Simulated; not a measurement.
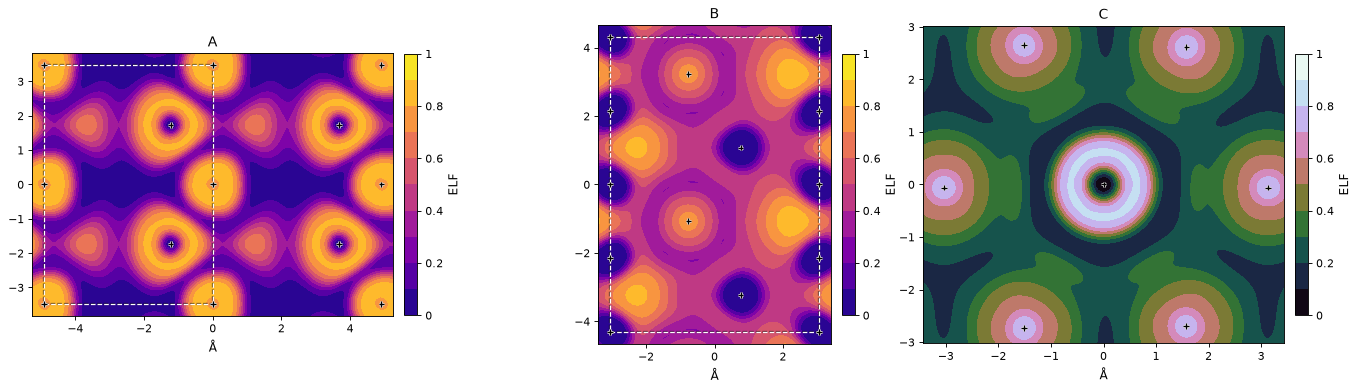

The electron localisation function of 3 systems, each on a plane through atoms (crosses mark nuclei in the plane).

Method: DFT PBEsol, plane waves, PAW.

System 1: HfN, the (110) plane of the conventional cell. Space group F-43m; a cell that goes back to a database of computed crystals (as listed there, or changed since), not necessarily the ambient phase; computed without spin polarisation.

```xyz
8
Lattice="4.9096 0.0000 0.0000 0.0000 0.0000 -4.9096 0.0000 4.9096 0.0000" Properties=species:S:1:pos:R:3 pbc="T T T"
Hf    2.4548    0.0000   -2.4548
Hf    0.0000    2.4548   -2.4548
Hf    0.0000    0.0000    0.0000
Hf    2.4548    2.4548    0.0000
N     3.6822    1.2274   -3.6822
N     1.2274    3.6822   -3.6822
N     1.2274    1.2274   -1.2274
N     3.6822    3.6822   -1.2274
```

System 2: Be₅Au, the (101) plane of the conventional cell. Space group F-43m; computed without spin polarisation.

System 3: ZrHg₃, the (111) plane of the conventional cell. Space group P1.

```
Zr Hg
1.0
     4.36520    0.00000    0.00000
     0.00000    4.36520    0.00000
     0.00000    0.00000    4.36520
Zr Hg
1 3
Cartesian
  0.0160 4.3651 0.0425
  0.0599 2.2390 2.2298
  2.1951 0.0360 2.1538
  2.1914 2.2220 4.3525
```

Q: Match each panel to its system.

A: Panel A is system 1, HfN: the plane holds Hf and N. Hf–N (2.13 Å): the ELF peaks at about 0.80 in the valence shell of N, 0.6 Å from its nucleus, and drops to about 0.20 between the two atoms (no shared electron pair shows on this line). Panel B is system 2, Be₅Au: the plane holds Be and Au. Be–Be (2.16 Å): the ELF peaks at about 0.65 between the atoms. Panel C is system 3, ZrHg₃: the plane holds Zr and Hg. Zr–Hg (3.04 Å): the ELF is about 0.25 at the midpoint (no shared electron pair shows on this line).

Cost: 3 timed runs behind this (inputs of 2 to 6 atoms) took 2.7 to 17 s of wall time each, on one thread of Arm Neoverse V1. The hosts were shared with other jobs. The program was a development build.
